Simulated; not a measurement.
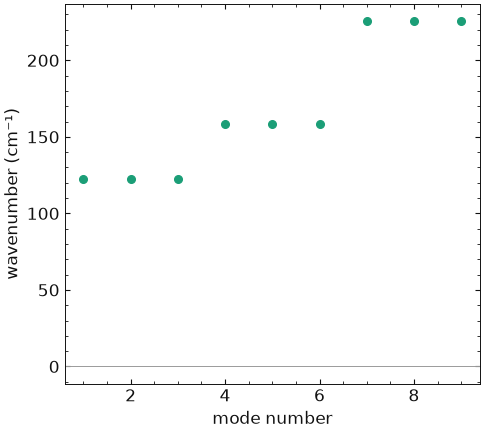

How it was computed, with an electronic-structure code: harmonic phonon frequencies at the zone centre with atoms at rest in the given cell, without the long-range term of polar modes, the three translations left out, imaginary frequencies are negative; plane waves with PAW datasets, Γ-centred k mesh. Level: LDA, no spin polarisation.

wave cutoff 420 eV; k mesh 10×10×10; occupations Fermi–Dirac; smearing width 0.15 eV; volume relative to the relaxed cell 1.02; phonon method linear response.

Starting cell:
```
CELL_PARAMETERS angstrom
3.95007 0.00000 0.00000
0.00000 3.95007 0.00000
0.00000 0.00000 3.95007
ATOMIC_POSITIONS crystal
Sc 0.00000 0.00000 0.00000
Pt 0.00000 0.50000 0.50000
Pt 0.50000 0.00000 0.50000
Pt 0.50000 0.50000 0.00000
```

**Figure.** Zone-centre optical phonon frequencies (the three acoustic modes are left out) for ScPt₃, space group Pm-3m (No. 221).

No frequency is imaginary, so the structure is stable to these displacements (zone-boundary modes weren't tested here). The highest mode lies at 225.8 cm⁻¹. The optical modes lie at 122.3 (×3), 158.2 (×3), 225.8 (×3) cm⁻¹.

Note: metal sensitive to the k mesh.

A run of the LDA phonon calculation behind this took 3.7 min on one thread of Arm Neoverse V1, with a peak memory of 1.6 GiB. Launch command: `dft run input.yaml --threads 1 --pin off --max-ram 3072MiB --backend cpu --events-out ev --progress --plain --runs-dir out`. The host was shared, so the time is rough. The program was a development build.
